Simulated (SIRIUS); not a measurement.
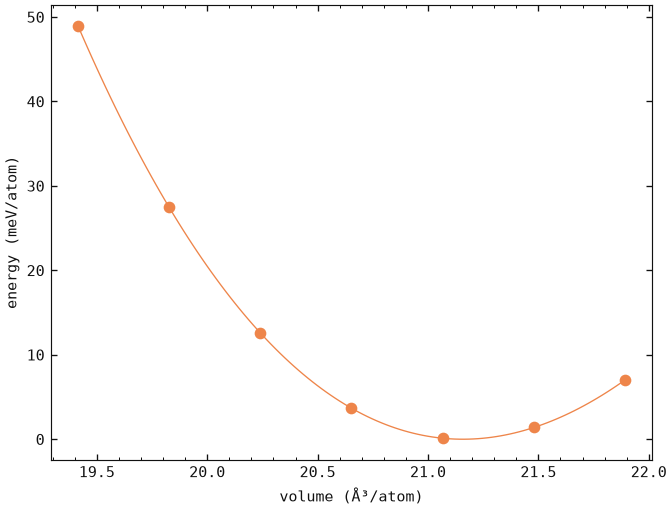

The plot gives the computed energy against volume for YS, space group Fm-3m (No. 225).

Structure:
```xyz
2
Lattice="0.0000 2.7437 2.7437 2.7437 0.0000 2.7437 2.7437 2.7437 0.0000" Properties=species:S:1:pos:R:3 pbc="T T T"
Y     2.7437    2.7437    2.7437
S     0.0000    0.0000    0.0000
```

Method: plane-wave DFT, no spin polarisation; energies at scaled volumes of the given cell, shape and fractions fixed, counted from the fit's minimum, third-order Birch-Murnaghan fit (SIRIUS 7.12.0). Level: PBE.

k mesh 8×8×8; occupations Fermi–Dirac; smearing width 0.05 eV; potentials dojo sr pbe 0.4.1 standard; wave cutoff 983 eV; density cutoff 3932 eV.

This calculation gives: equilibrium volume 21.16 Å³/atom and bulk modulus 93.7 GPa.

Now Y is replaced by Sc on all its sites, which gives ScS in the same structure. The second calculation uses wave cutoff 1077.707 eV and k mesh 9×9×9. Predict the effect.

The equilibrium volume falls from 21.16 to 17.74 Å³/atom (−16 %) and the bulk modulus rises from 93.7 to 99.6 GPa (+6.3 %).

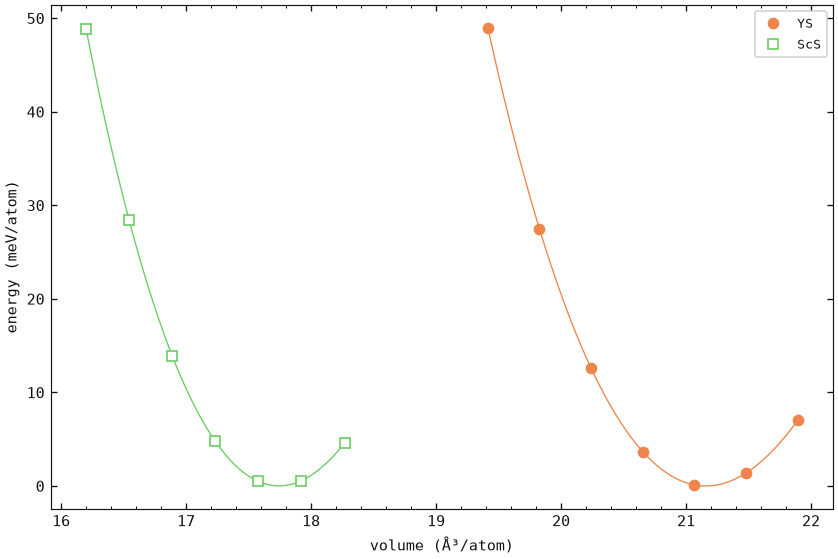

The two results together.

V0 and the bulk modulus come from third-order Birch–Murnaghan fits.

Run times: of two timed runs behind this (PBE equation of state; inputs of 2 atoms), the shorter needed 1.8 min of wall time and the longer 7.2 min, on one thread of AMD EPYC 9R45 (Zen 5) or Arm Neoverse V1. The hosts were shared with other jobs, which can slow a run.
